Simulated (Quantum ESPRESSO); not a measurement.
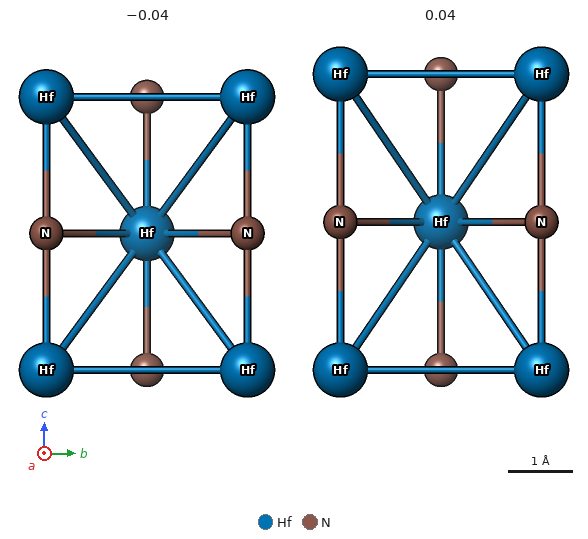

Crystalline HfN (set up in I4/mmm), held at several strains, with the atoms relaxed (per unit of the tabulated number the cell is strained by 1.0 along c). The picture shows the first and the last member. Style: ball-and-stick. Shown: the conventional cell (2 times the calculation's cell), along the a axis. Lengths and directions refer to the drawn axes.

Computed with Quantum ESPRESSO 7.5: PBEsol, GBRV 1.5 PBEsol. (plane-wave cutoff 612.3 eV; k-point mesh 10 × 10 × 10; occupations fermi-dirac; smearing width 0.05 eV; no spin polarisation)

```tsv
strain	energy (meV/atom)
−0.04	32.46
−0.02	5.34
−0.01	0.33
0	0.00
0.01	3.77
0.02	?
0.04	35.98
```

### One row is withheld. What does the calculation give there?

A parabola through three neighbouring rows (0, 0.01, 0.04) gives, with Lagrange weights, (−0.5000)(0.00) + (1.3333)(3.77) + (0.1667)(35.98) = 11.02 meV/atom. The calculation gives 11.24 meV/atom. The estimate is 0.22 meV/atom too low. From the first member to the last: Hf–N 2.166 → 2.346 Å, Hf–Hf 3.127 → 3.255 Å.

The whole series:

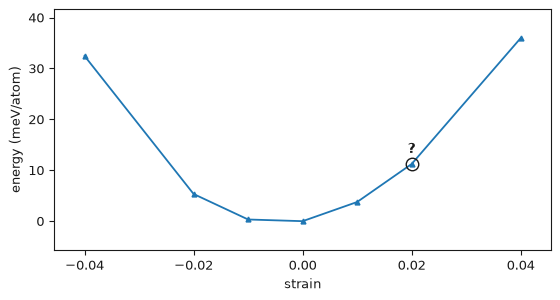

Whether another phase lies lower wasn't checked.

Run times: 7 timed runs behind this (PBEsol relaxation; inputs of 2 atoms) needed 6.4 to 12 s of wall time each (median 11 s), on 2 MPI ranks of Arm Neoverse V2. Launch command: `OMP_NUM_THREADS=1 mpirun -n 2 pw.x -nk 2 -in pw.in > pw.out`. The hosts were shared with other jobs.
